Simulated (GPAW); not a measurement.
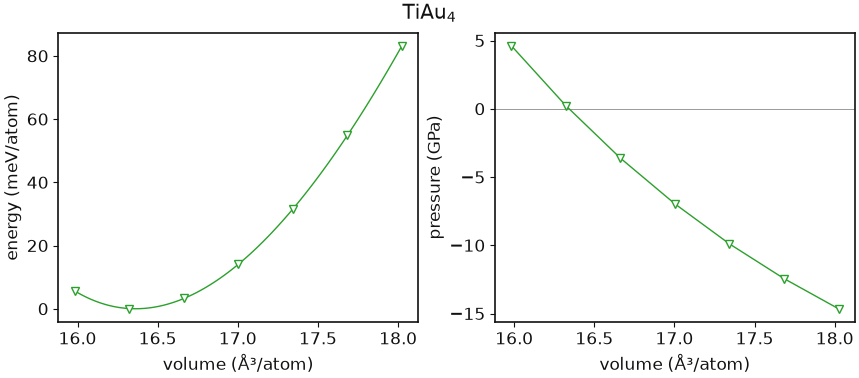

The plot gives the computed energy and pressure against volume for TiAu₄, space group I4/m (No. 87).

Cell as given: a = 5.038 Å, b = 5.038 Å, c = 5.038 Å, α = 98.90°, β = 98.90°, γ = 133.67°; 5 atoms.

How it was computed, with GPAW 26.7.0: PAW DFT in plane waves, on a grid or in atomic orbitals, no spin polarisation; energies at scaled volumes of the given cell, shape and fractions fixed, counted from the fit's minimum, third-order Birch-Murnaghan fit. Level: LDA.

k mesh 5×5×5; occupations Fermi–Dirac; smearing width 0.05 eV; potentials GPAW PAW data sets (gpaw data 1.2.1); wave cutoff 600 eV; program settings basis pw.

Q: What equilibrium volume and bulk modulus follow from the curve?

A: A third-order Birch–Murnaghan fit gives V0 = 16.36 Å³/atom, B0 = 195 GPa and B′ = 5.5.

Q: How does the pressure vary with volume?

A: It falls from 4.61 GPa at volume 15.98 Å³/atom to −14.65 GPa at 18.02 Å³/atom, and changes sign near 16.34 Å³/atom.

Note: coarse k mesh; spin-orbit coupling left out, heavy elements; shape and atomic fractions are frozen while scaling, which makes layered, chain and framework solids too stiff.

Run time: the LDA equation of state behind this (5 atoms in its input) took 9.1 min of wall time on one thread of Arm Neoverse V2. The host was shared, so the time is rough.
